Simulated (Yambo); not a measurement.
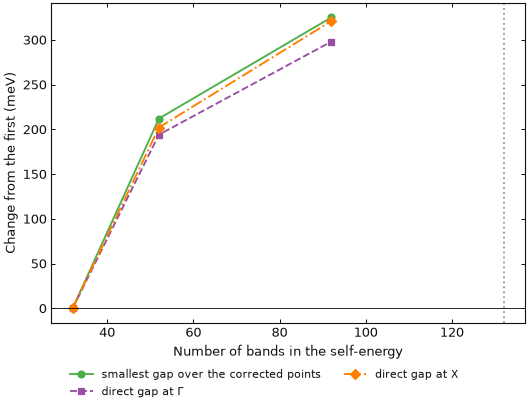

G0W0 gaps of antifluorite-type K2S, space group Fm-3m, 3 atoms in the primitive cell (cubic a = 7.414 Å) as the number of bands in the self-energy is raised, all else fixed. Method: LDA, PseudoDojo 0.4.1 SR LDA standard, no spin polarisation, no spin-orbit coupling, 4×4×4 k mesh, 980 eV cutoff, fixed occupations (Yambo 5.3.0).

| number of bands in the self-energy | smallest gap over the corrected points (eV) | direct gap at Γ (eV) | direct gap at X (eV) |
| --- | --- | --- | --- |
| 32 | 3.617 | 3.806 | 4.881 |
| 52 | 3.829 | 4.000 | 5.083 |
| 92 | 3.942 | 4.104 | 5.202 |

**Estimate the values at 132 (dotted line), and the limit.**

Lines in 1/N (N being the number of bands in the self-energy) through the last three points give 4.003 eV for the smallest gap over the corrected points, 4.160 eV for the direct gap at Γ and 5.259 eV for the direct gap at X. The run gives 3.990, 4.151 and 5.250 eV. The same form through the last three runs, this one included, points to 4.09, 4.25 and 5.36 eV in the limit of this setting.

The cell is a database's computed one. The settings that aren't varied aren't converged either.

Time and hardware: 4 timed runs behind this (inputs of 3 atoms) took 22 to 66 s of wall time each, on one thread of Arm Neoverse V2. The hosts were shared with other jobs. The ground-state runs before Yambo's aren't counted.
